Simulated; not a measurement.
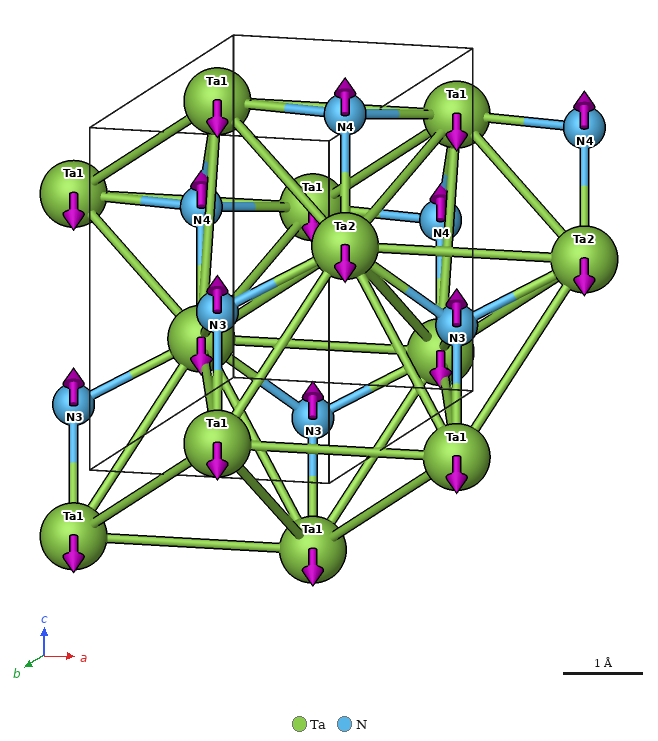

A symmetric starting cell of TaN. The purple arrows show how the atoms are displaced (without the part that the change of the cell carries along), magnified 5 times. Besides, the cell is strained by +8.0 % along c and +2.0 % across it (volume +12.4 %). A ball-and-stick model of the cell of the calculation, repeated 2 × 2 × 1 with one cell outlined, seen from a free direction.

Theory: DFT PBEsol, scalar-relativistic, plane waves, PAW. Settings: plane-wave cutoff 420 eV; k-point mesh 15 × 15 × 8; occupations gaussian; smearing width 0.1 eV; no spin polarisation.

### How are the atoms displaced, and what does the calculation give?

Atoms are displaced by 0.11 Å relative to the cell: N3 0.11 Å along +c, Ta1 0.11 Å along −c. No relaxation follows. The starting cell wasn't computed here and needn't be at equilibrium, so the pressure needn't be due to the change alone. Some distances before and after: N–Ta 1.902 → 2.271 Å, Ta–Ta 3.033 → 3.217 Å, Ta–Ta 3.050 → 3.112 Å, N–Ta 1.850 → 1.840 Å. The space group stays P6_3mc (No. 186). The pressure is 78.0 GPa (not all of it need come from the change, since the unchanged cell can be under pressure at this level too). The principal stresses (compression positive) are 11.3 GPa along c and 111.3 GPa across it. The largest forces, 3.5 eV/Å, act on Ta1, Ta2, N3 and N4; on N3 it points along −c. The forces point straight back along the displacements (cosine −1.00).

Run time: the PBEsol single point behind this (4 atoms in its input) took 14 s on one thread (processor not recorded). The program was a development build.
